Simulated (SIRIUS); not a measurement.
# In2Au (Fm-3m) in SIRIUS: a series of runs

One crystal, In2Au, is run at these levels: PBEsol, PBE; tasks: equation of state.

All numbers are computed with SIRIUS 7.12.0; they aren't measurements. Logs are shortened: lines on timing, memory, paths and dates and some standing lists are left out, and cuts for length are marked. The log counts tension as positive stress, the text compression.

**1. The crystal as given**

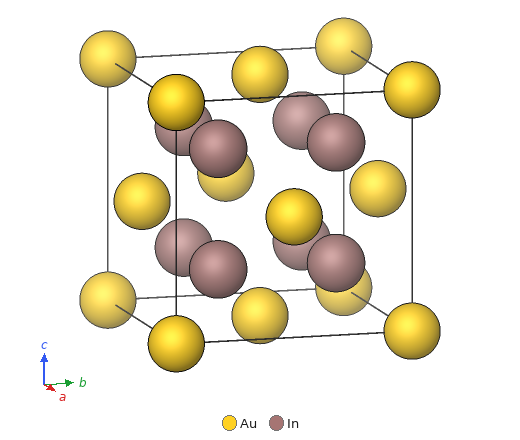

The structure, seen slightly off an axis (gold amber, indium brown).

**2. Equation of state, PBEsol, 21.53 Å³/atom (volume scaled by 0.94)**

File sirius.json:

```json
{
  "control": {
    "processing_unit": "cpu",
    "std_evp_solver_name": "lapack",
    "gen_evp_solver_name": "lapack",
    "verbosity": 2,
    "print_forces": false,
    "ortho_rf": true,
    "use_second_variation": true,
    "rmt_max": 3.0,
    "num_bands_to_print": 24,
    "save_wf": true
  },
  "parameters": {
    "electronic_structure_method": "full_potential_lapwlo",
    "xc_functionals": ["XC_GGA_X_PBE_SOL", "XC_GGA_C_PBE_SOL"],
    "core_relativity": "dirac",
    "valence_relativity": "iora",
    "num_fv_states": 48,
    "smearing": "fermi_dirac",
    "smearing_width": 0.0018374661,
    "pw_cutoff": 20,
    "gk_cutoff": 3.52,
    "lmax_apw": 11,
    "lmax_rho": 8,
    "lmax_pot": 8,
    "num_mag_dims": 0,
    "auto_rmt": 0,
    "ngridk": [7, 7, 7],
    "shiftk": [0, 0, 0],
    "num_dft_iter": 80,
    "energy_tol": 1e-07,
    "density_tol": 1e-05,
    "use_symmetry": true
  },
  "settings": {"tol_ne": 1e-10},
  "iterative_solver": {"type": "exact"},
  "mixer": {"type": "anderson", "beta": 0.5, "max_history": 8},
  "unit_cell": {
    "lattice_vectors": [[0.0, 6.0180868975, 6.0180868975], [6.0180868975, 0.0, 6.0180868975], [6.0180868975, 6.0180868975, 0.0]],
    "atom_types": ["Au", "In"],
    "atom_files": {"Au": "Au.json", "In": "In.json"},
    "atoms": {"Au": [[0.0, 0.0, 0.0]], "In": [[0.75, 0.75, 0.75], [0.25, 0.25, 0.25]]}
  }
}
```

File Au.json:

```json
{
  "name": "gold",
  "symbol": "Au",
  "number": 79,
  "mass": 196.966569,
  "rmin": 1e-06,
  "rmt": 2.61,
  "nrmt": 800,
  "rinf": 13.44,
  "core": "1s2s2p3s3p3d4s4p4d",
  "valence": [
    {"basis": [{"enu": 0.08, "dme": 0, "n": 0, "auto": 0}, {"enu": 0.08, "dme": 1, "n": 0, "auto": 0}]},
    {"l": 0, "n": 1, "basis": [{"enu": 0.18, "dme": 0, "n": 0, "auto": 0}]},
    {"l": 1, "n": 2, "basis": [{"enu": 0.18, "dme": 0, "n": 0, "auto": 0}]},
    {"l": 2, "n": 3, "basis": [{"enu": 0.18, "dme": 0, "n": 0, "auto": 0}]},
    {"l": 3, "n": 4, "basis": [{"enu": 0.18, "dme": 0, "n": 0, "auto": 0}]},
    {"l": 4, "n": 5, "basis": [{"enu": 0.18, "dme": 0, "n": 0, "auto": 0}]}
  ],
  "lo": [
    {"l": 0, "basis": [{"enu": 0.18, "dme": 0, "n": 0, "auto": 0}, {"enu": 0.18, "dme": 1, "n": 0, "auto": 0}]},
    {
      "l": 0,
      "basis": [{"enu": -3.5744, "dme": 0, "n": 5, "auto": 1}, {"enu": -3.5744, "dme": 1, "n": 5, "auto": 1}]
    },
    {
      "l": 0,
      "basis": [{"enu": -3.5744, "dme": 1, "n": 5, "auto": 1}, {"enu": 0.18, "dme": 0, "n": 0, "auto": 0}]
    },
    {"l": 0, "basis": [{"enu": 0.18, "dme": 0, "n": 0, "auto": 0}, {"enu": 2.5288, "dme": 0, "n": 0, "auto": 0}]},
    {"l": 1, "basis": [{"enu": 0.18, "dme": 0, "n": 0, "auto": 0}, {"enu": 0.18, "dme": 1, "n": 0, "auto": 0}]},
    {
      "l": 1,
      "basis": [{"enu": -1.7979, "dme": 0, "n": 5, "auto": 1}, {"enu": -1.7979, "dme": 1, "n": 5, "auto": 1}]
    },
    {
      "l": 1,
      "basis": [{"enu": -1.7979, "dme": 1, "n": 5, "auto": 1}, {"enu": 0.18, "dme": 0, "n": 0, "auto": 0}]
    },
    {"l": 1, "basis": [{"enu": 0.18, "dme": 0, "n": 0, "auto": 0}, {"enu": 2.8811, "dme": 0, "n": 0, "auto": 0}]},
    {"l": 2, "basis": [{"enu": 0.18, "dme": 0, "n": 0, "auto": 0}, {"enu": 0.18, "dme": 1, "n": 0, "auto": 0}]},
    {"l": 2, "basis": [{"enu": 0.18, "dme": 1, "n": 0, "auto": 0}, {"enu": 0.18, "dme": 2, "n": 0, "auto": 0}]},
    {"l": 2, "basis": [{"enu": 0.18, "dme": 0, "n": 0, "auto": 0}, {"enu": 2.47, "dme": 0, "n": 0, "auto": 0}]},
    {"l": 3, "basis": [{"enu": 0.18, "dme": 0, "n": 0, "auto": 0}, {"enu": 0.18, "dme": 1, "n": 0, "auto": 0}]},
    {
      "l": 3,
      "basis": [{"enu": -2.6091, "dme": 0, "n": 4, "auto": 1}, {"enu": -2.6091, "dme": 1, "n": 4, "auto": 1}]
    },
    {
      "l": 3,
      "basis": [{"enu": -2.6091, "dme": 1, "n": 4, "auto": 1}, {"enu": 0.18, "dme": 0, "n": 0, "auto": 0}]
    },
    {"l": 3, "basis": [{"enu": 0.18, "dme": 0, "n": 0, "auto": 0}, {"enu": 3.5857, "dme": 0, "n": 0, "auto": 0}]},
    {"l": 4, "basis": [{"enu": 0.18, "dme": 0, "n": 0, "auto": 0}, {"enu": 0.18, "dme": 1, "n": 0, "auto": 0}]},
    {"l": 4, "basis": [{"enu": 0.18, "dme": 0, "n": 0, "auto": 0}, {"enu": 2.9985, "dme": 0, "n": 0, "auto": 0}]}
  ],
  "free_atom": [... radial grid and density of the free atom, the start of the SCF ...]
}
```

File In.json:

```json
{
  "name": "indium",
  "symbol": "In",
  "number": 49,
  "mass": 114.818,
  "rmin": 1e-06,
  "rmt": 2.51,
  "nrmt": 800,
  "rinf": 19.56,
  "core": "1s2s2p3s3p3d",
  "valence": [
    {"basis": [{"enu": 0.08, "dme": 0, "n": 0, "auto": 0}, {"enu": 0.08, "dme": 1, "n": 0, "auto": 0}]},
    {"l": 0, "n": 1, "basis": [{"enu": 0.1242, "dme": 0, "n": 0, "auto": 0}]},
    {"l": 1, "n": 2, "basis": [{"enu": 0.18, "dme": 0, "n": 0, "auto": 0}]},
    {"l": 2, "n": 3, "basis": [{"enu": 0.18, "dme": 0, "n": 0, "auto": 0}]},
    {"l": 3, "n": 4, "basis": [{"enu": 0.18, "dme": 0, "n": 0, "auto": 0}]}
  ],
  "lo": [
    {
      "l": 0,
      "basis": [{"enu": 0.1242, "dme": 0, "n": 0, "auto": 0}, {"enu": 0.1242, "dme": 1, "n": 0, "auto": 0}]
    },
    {
      "l": 0,
      "basis": [{"enu": -4.0973, "dme": 0, "n": 4, "auto": 1}, {"enu": -4.0973, "dme": 1, "n": 4, "auto": 1}]
    },
    {
      "l": 0,
      "basis": [{"enu": -4.0973, "dme": 1, "n": 4, "auto": 1}, {"enu": 0.1242, "dme": 0, "n": 0, "auto": 0}]
    },
    {
      "l": 0,
      "basis": [{"enu": 0.1242, "dme": 0, "n": 0, "auto": 0}, {"enu": 2.6638, "dme": 0, "n": 0, "auto": 0}]
    },
    {"l": 1, "basis": [{"enu": 0.18, "dme": 0, "n": 0, "auto": 0}, {"enu": 0.18, "dme": 1, "n": 0, "auto": 0}]},
    {
      "l": 1,
      "basis": [{"enu": -2.5847, "dme": 0, "n": 4, "auto": 1}, {"enu": -2.5847, "dme": 1, "n": 4, "auto": 1}]
    },
    {
      "l": 1,
      "basis": [{"enu": -2.5847, "dme": 1, "n": 4, "auto": 1}, {"enu": 0.18, "dme": 0, "n": 0, "auto": 0}]
    },
    {"l": 1, "basis": [{"enu": 0.18, "dme": 0, "n": 0, "auto": 0}, {"enu": 3.1006, "dme": 0, "n": 0, "auto": 0}]},
    {"l": 2, "basis": [{"enu": 0.18, "dme": 0, "n": 0, "auto": 0}, {"enu": 0.18, "dme": 1, "n": 0, "auto": 0}]},
    {
      "l": 2,
      "basis": [{"enu": -0.4103, "dme": 0, "n": 4, "auto": 1}, {"enu": -0.4103, "dme": 1, "n": 4, "auto": 1}]
    },
    {
      "l": 2,
      "basis": [{"enu": -0.4103, "dme": 1, "n": 4, "auto": 1}, {"enu": 0.18, "dme": 0, "n": 0, "auto": 0}]
    },
    {"l": 2, "basis": [{"enu": 0.18, "dme": 0, "n": 0, "auto": 0}, {"enu": 3.4815, "dme": 0, "n": 0, "auto": 0}]},
    {"l": 3, "basis": [{"enu": 0.18, "dme": 0, "n": 0, "auto": 0}, {"enu": 0.18, "dme": 1, "n": 0, "auto": 0}]},
    {"l": 3, "basis": [{"enu": 0.18, "dme": 0, "n": 0, "auto": 0}, {"enu": 2.9419, "dme": 0, "n": 0, "auto": 0}]}
  ],
  "free_atom": [... radial grid and density of the free atom, the start of the SCF ...]
}
```

File sirius_start.json:

```json
{
  "control": {
    "processing_unit": "cpu",
    "std_evp_solver_name": "lapack",
    "gen_evp_solver_name": "lapack",
    "verbosity": 1,
    "print_forces": false,
    "ortho_rf": true,
    "use_second_variation": true,
    "rmt_max": 3.0,
    "num_bands_to_print": 24,
    "save_wf": false
  },
  "parameters": {
    "electronic_structure_method": "full_potential_lapwlo",
    "xc_functionals": ["XC_LDA_X", "XC_LDA_C_PW"],
    "core_relativity": "dirac",
    "valence_relativity": "iora",
    "num_fv_states": 48,
    "smearing": "fermi_dirac",
    "smearing_width": 0.0055123983,
    "pw_cutoff": 20,
    "gk_cutoff": 2.82,
    "lmax_apw": 11,
    "lmax_rho": 8,
    "lmax_pot": 8,
    "num_mag_dims": 0,
    "auto_rmt": 0,
    "ngridk": [3, 3, 3],
    "shiftk": [0, 0, 0],
    "num_dft_iter": 30,
    "energy_tol": 0.01,
    "density_tol": 0.05,
    "use_symmetry": true
  },
  "settings": {"tol_ne": 1e-10},
  "iterative_solver": {"type": "exact"},
  "mixer": {"type": "anderson", "beta": 0.5, "max_history": 8},
  "unit_cell": {
    "lattice_vectors": [[0.0, 6.0180868975, 6.0180868975], [6.0180868975, 0.0, 6.0180868975], [6.0180868975, 6.0180868975, 0.0]],
    "atom_types": ["Au", "In"],
    "atom_files": {"Au": "Au.json", "In": "In.json"},
    "atoms": {"Au": [[0.0, 0.0, 0.0]], "In": [[0.75, 0.75, 0.75], [0.25, 0.25, 0.25]]}
  }
}
```

Potentials or basis: all-electron FP-LAPW, apw+lo standard.

Started as:

```sh
$ OMP_NUM_THREADS=1 sirius.scf --input=sirius_start.json --output=start.json
$ OMP_NUM_THREADS=1 sirius.scf --input=sirius.json --output=output.json --task=1
```

Log:

```text
[info] SIRIUS version : 7.12.0
[info] number of MPI ranks           : 1
[info] MPI grid                      : 1 1
[info] maximum number of OMP threads : 1
[fft] FFT context for density and potential
[fft] =====================================
[fft]   plane wave cutoff                     : 20
[fft]   grid size                             : 60 60 60   total : 216000
[fft]   grid limits                           : -29 30   -29 30   -29 30
[fft]   number of G-vectors within the cutoff : 58887
[fft]   number of G-shells                    : 1522
[fft] FFT context for coarse grid
[fft] =====================================
[fft]   plane wave cutoff                     : 7.04
[fft]   grid size                             : 24 24 24   total : 13824
[fft]   grid limits                           : -11 12   -11 12   -11 12
[fft]   number of G-vectors within the cutoff : 2637
[fft]   number of G-shells                    : 96
[unit cell] lattice vectors
[unit cell]   a1 :       0.0000000000      6.0180868975      6.0180868975
[unit cell]   a2 :       6.0180868975      0.0000000000      6.0180868975
[unit cell]   a3 :       6.0180868975      6.0180868975      0.0000000000
[unit cell] reciprocal lattice vectors
[unit cell]   b1 :      -0.5220251397      0.5220251397      0.5220251397
[unit cell]   b2 :       0.5220251397     -0.5220251397      0.5220251397
[unit cell]   b3 :       0.5220251397      0.5220251397     -0.5220251397
[unit cell] unit cell volume :       435.91855858 [a.u.^3]
[unit cell] 1/sqrt(omega)    :         0.04789579
[unit cell] MT volume        :       206.95171653 (47.47%)
[unit cell] IT volume        :       228.96684206 (52.53%)
[unit cell] number of atom types : 2
[unit cell] type id : 0 symbol : Au mt_radius :   2.610000 num_atoms : 1
[unit cell] type id : 1 symbol : In mt_radius :   2.510000 num_atoms : 2
[unit cell] total number of atoms : 3
[unit cell] number of symmetry classes : 2
[... 408 lines left out ...]
[diagonalize] ik:   17   -3.976952   -3.976946   -3.657558   -2.666864   -2.666314   -2.666314   -2.666314   -2.665885   -2.665885   -2.665885   -2.452517   -2.452484   -2.452412   -2.452351   -2.452279   -2.452246   -1.867839   -1.867834   -1.867828   -0.281370   -0.280331   -0.277411   -0.276328   -0.275166
[diagonalize] ik:   18   -3.976954   -3.976945   -3.657558   -2.666864   -2.666314   -2.666314   -2.666314   -2.665885   -2.665885   -2.665885   -2.452532   -2.452528   -2.452471   -2.452292   -2.452233   -2.452231   -1.867842   -1.867832   -1.867827   -0.283215   -0.282968   -0.278813   -0.275140   -0.274653
[diagonalize] ik:   19   -3.976950   -3.976948   -3.657558   -2.666864   -2.666314   -2.666314   -2.666314   -2.665885   -2.665885   -2.665885   -2.452539   -2.452521   -2.452415   -2.452347   -2.452241   -2.452223   -1.867839   -1.867835   -1.867827   -0.281026   -0.280884   -0.280482   -0.277398   -0.274071
[generate_core_charge_density] atom class : 0
[generate_core_charge_density]   n,l,k : 1 0 1  energy :       -2962.81104574
[generate_core_charge_density]   n,l,k : 2 0 1  energy :        -522.11501571
[generate_core_charge_density]   n,l,k : 2 1 1  energy :        -500.63971312
[generate_core_charge_density]   n,l,k : 2 1 2  energy :        -433.20401853
[generate_core_charge_density]   n,l,k : 3 0 1  energy :        -122.98492355
[generate_core_charge_density]   n,l,k : 3 1 1  energy :        -113.33990843
[generate_core_charge_density]   n,l,k : 3 1 2  energy :         -98.45882667
[generate_core_charge_density]   n,l,k : 3 2 2  energy :         -82.46135066
[generate_core_charge_density]   n,l,k : 3 2 3  energy :         -79.26242557
[generate_core_charge_density]   n,l,k : 4 0 1  energy :         -26.43938944
[generate_core_charge_density]   n,l,k : 4 1 1  energy :         -22.32879199
[... 39 lines left out ...]
[find] valence_eval_sum               :    -104.71116622
[find] core_eval_sum                  :  -18691.05755469
[find] kinetic energy                 :   34230.63396846
[find] enuc                           :  -38290.50447143
[find] <rho|V^{XC}>                   :    -888.27796049
[find] <rho|E^{XC}>                   :    -674.94529059
[find] <mag|B^{XC}>                   :       0.00000000
[find] <rho|V^{H}>                    :  -52138.12472888
[find] smearing (-TS)                 :      -0.00032645
[find] SCF correction                 :       0.00001090
[find] Total energy                   :  -30803.87814710 (Ha),  -61607.75629420 (Ry)
[find] Free energy (E-TS)             :  -30803.87847355 (Ha),  -61607.75694710 (Ry)
[find] band gap (eV)                  :       0.00000000
[find] Efermi                         :       0.27596457
[find] iteration : 8, RMS (target) : 9.9330e-07 (1.0000e-05) , energy difference (target) : -8.8083e-08 (1.0000e-07)
[find] converged after 9 SCF iterations!
[find] Charges and magnetic moments
[find] --------------------------------------------------------------------------------
[find] atom      charge    core leakage
[find] --------------------------------------------------------------------------------
[find]    0   77.993634    1.253777e-08
[find]    1   47.244791    3.567838e-10
[find]    2   47.244791    3.567838e-10
[find] total core leakage    : 1.32513332e-08
[find] interstitial charge   : 4.516778
[find] total charge          : 176.999993
[find] Energy
[find] --------------------------------------------------------------------------------
[find] valence_eval_sum               :    -104.71116622
[find] core_eval_sum                  :  -18691.05755469
[find] kinetic energy                 :   34230.63396846
[find] enuc                           :  -38290.50447143
[find] <rho|V^{XC}>                   :    -888.27796049
[find] <rho|E^{XC}>                   :    -674.94529059
[find] <mag|B^{XC}>                   :       0.00000000
[find] <rho|V^{H}>                    :  -52138.12472888
[find] smearing (-TS)                 :      -0.00032645
[find] SCF correction                 :       0.00001090
[find] Total energy                   :  -30803.87814710 (Ha),  -61607.75629420 (Ry)
[find] Free energy (E-TS)             :  -30803.87847355 (Ha),  -61607.75694710 (Ry)
[find] band gap (eV)                  :       0.00000000
[find] Efermi                         :       0.27596457
```

It took 88 s on 1 thread of AMD EPYC 9R45 (Zen 5), shared host; peak memory 0.63 GiB.

Results:

* Free energy: -838216.2350 eV
* Band gap on the k mesh: none (metal or under the smearing width)
* All electrons inside the program's atomic spheres: Au 77.99; In 47.24 (radii Au 2.61, In 2.51 bohr)

(Continued in part 2 of 7.)
